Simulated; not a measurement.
ZrS2 and related structures: several calculations on one system

Part 1: Relaxation

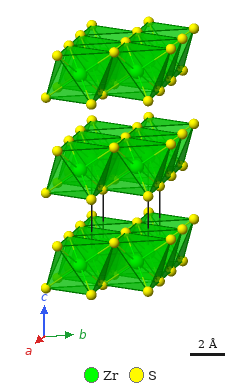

This is the input geometry for a relaxation of crystalline ZrS2 (set up in P-3m1). Style: polyhedral. Shown: the cell of the calculation, repeated 2 × 1 × 2 with one cell outlined, slightly off an axis.

These are results of DFT PBEsol, scalar-relativistic, plane waves, PAW, not measurements.

The input:
```yaml
crystal:
  lattice:
    - [3.6299990406, 0.0, 0.0]
    - [-1.8149995203, 3.1436713848, 0.0]
    - [0.0, 0.0, 5.85]
  atoms:
    - { symbol: Zr, position: [0.0, 0.0, 0.0] }
    - { symbol: S, position: [0.3333333333, 0.6666666667, 0.2492] }
    - { symbol: S, position: [0.6666666667, 0.3333333333, 0.7508] }
basis:
  ecutwfc: 420
kpoints:
  mp_grid: { grid: [12, 12, 6] }
hamiltonian:
  xc: pbesol
scf:
  occupations: { method: gaussian, width: 0.02 }
output:
  forces: true
  stress: true
  eigenvalues: true
relax:
  adjacent_minimum: "off"
  f_tol: 0.005
  max_steps: 80
  cell: { stress_tol: 0.05 }
```

Launched with:
```bash
dft run input.yaml --threads 1 --pin off --max-ram 3072MiB --backend cpu --events-out ev --progress --plain --runs-dir out
```

What does the optimiser find from here?

The largest moves relative to the cell, 0.012 Å, are those of S2 and S3. S2 goes along −c. Zr stays in place. Cell: a = b 3.630 → 3.627 Å (−0.1 %), c 5.850 → 5.881 Å (+0.5 %). Volume +0.4 %. The space group stays P-3m1 (No. 164). The energy falls by 0.7 meV per cell of the calculation in 3 accepted moves (4 points after the start). Largest force component: 0.074 eV/Å at the start, 0.00022 eV/Å at the end. The pressure goes from −0.39 to 0.01 GPa. The SCF was repeated once at an unchanged geometry on a basis and grid sized afresh for the cell, which shifted the energy by less than 0.05 meV per cell of the calculation at most.

Part 2: Relaxation

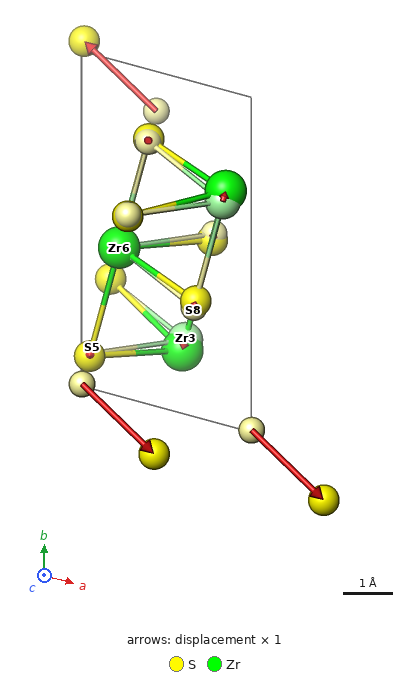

A relaxation of a slab of composition Zr₃S₈ (cut from the P-3m1 phase). The starting structure is drawn faded, the final one solid; red arrows show the displacements, at their true length.

Style: ball-and-stick. Shown: the cell of the calculation, outlined in the plane, without the vacuum, along the c axis.

Case: (1 0 1) slab, atoms relaxed. The slab is the (1 0 1) face of ZrS2.

Theory: DFT PBEsol, scalar-relativistic, plane waves, PAW.

Input file:
```yaml
crystal:
  lattice:
    - [3.6273864348, 0.0, 0.0]
    - [-1.8136932174, 6.6672420203, 0.0]
    - [0.0, 0.0, 23.7582192531]
  atoms:
    - { symbol: S, position: [0.1701164439, 0.3402328879, 0.315680225] }
    - { symbol: S, position: [0.44088445, 0.8817689, 0.3344381583] }
    - { symbol: Zr, position: [0.6110008939, 0.2220017878, 0.3833727944] }
    - { symbol: S, position: [0.7811173379, 0.5622346757, 0.4323074306] }
    - { symbol: S, position: [0.0518853439, 0.1037706878, 0.4510653639] }
    - { symbol: Zr, position: [0.2220017878, 0.4440035757, 0.5] }
    - { symbol: S, position: [0.3921182318, 0.7842364636, 0.5489346361] }
    - { symbol: S, position: [0.6628862378, 0.3257724757, 0.5676925694] }
    - { symbol: Zr, position: [0.8330026818, 0.6660053635, 0.6166272056] }
    - { symbol: S, position: [0.0031191257, 0.0062382514, 0.6655618417] }
    - { symbol: S, position: [0.2738871318, 0.5477742635, 0.684319775] }
basis:
  ecutwfc: 420
kpoints:
  mp_grid: { grid: [8, 4, 1] }
hamiltonian:
  xc: pbesol
scf:
  occupations: { method: gaussian, width: 0.05 }
output:
  forces: true
  eigenvalues: true
  write_density: true
  write_potential: true
  elf: true
  volumetric_format: npy
relax:
  adjacent_minimum: "off"
  f_tol: 0.02
  max_steps: 60
efield:
  axis: 3
  dipole_correction: true
  ramp_width: 0.04
```

Run as
```bash
dft run input.yaml --threads 1 --pin off --max-ram 2560MiB --backend cpu --events-out ev --progress --plain --runs-dir out
```

**Which element moves most?**

Sulfur: up to 2.11 Å, against 0.23 Å for zirconium.

**What happened in the run?**

After 15 accepted moves (16 points after the start) the energy has fallen by 5.095 eV per cell of the calculation. Largest force component: 1 eV/Å at the start, 0.0068 eV/Å at the end. 1 step only repeated the SCF at the same geometry. The largest moves relative to the structure's centre, 2.11 Å, are those of S2 and S10. S10 goes at 80° to the normal (+c side). Largest moves by element: S 2.11 Å, Zr 0.23 Å. The cell stays as it was. Among the contacts that change: S2–Zr3 4.433 → 2.632 Å, S10–S11 3.582 → 2.077 Å, S2–Zr3 (another image) 2.549 → 2.632 Å, S1–Zr3 2.549 → 2.598 Å. New near contacts form: S10–S11 (3.58 → 2.08 Å), S1–S2 (3.58 → 2.08 Å), S2–Zr3 (4.43 → 2.63 Å), Zr9–S10 (4.43 → 2.63 Å). Bond angles that change, for instance: S2–Zr3–S4 180.0° → 127.5°, S2–Zr3–S5 90.7° → 142.6°, S1–Zr3–S2 89.3° → 106.1°. Cost: 7.2 min on 1 thread of Intel(R) Xeon(R) Platinum 8559C (Emerald Rapids), with other jobs on the host, peak memory 0.89 GiB.

Part 3: A change

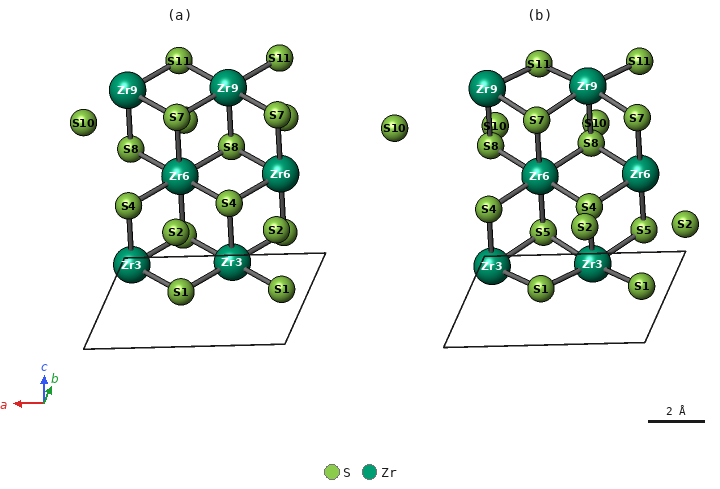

Left: a (1 0 1) slab of ZrS2 as cut from the relaxed bulk. Right: the same structure after one change, at the same scale. Style: ball-and-stick. Shown: the 2 × 1 repeat of the cell, outlined in the plane, without the vacuum, from a free direction.

Method: DFT PBEsol, scalar-relativistic, plane waves, PAW. (plane-wave cutoff 420 eV; occupations gaussian; no spin polarisation) The k-mesh is chosen for each cell (12×12×6, 8×4×1). Smearing widths differ between the runs.

The atoms of the slab are relaxed at the bulk's in-plane cell.

### What does the change do?

The slab isn't stoichiometric; relaxing it gains 1.691 J/m². The top spacing, between the S and S planes, goes from 0.45 to -0.05 Å (−111.1 %), the bottom one (S to S) from 0.45 to -0.05 Å (−110.8 %). The cell stays as it was. The largest moves relative to the structure's centre, 2.11 Å, are those of S2 and S10. S10 goes at 80° to the normal (+c side). By element the largest moves are S 2.11 Å, Zr 0.23 Å. Near-neighbour distances before and after: S–Zr 4.433 → 2.632 Å, S–S 3.582 → 2.077 Å, S–Zr 2.549 → 2.535 to 2.632 Å. New contacts form: S10–S11 (3.58 → 2.08 Å), S1–S2 (3.58 → 2.08 Å), S2–Zr3 (4.43 → 2.63 Å).
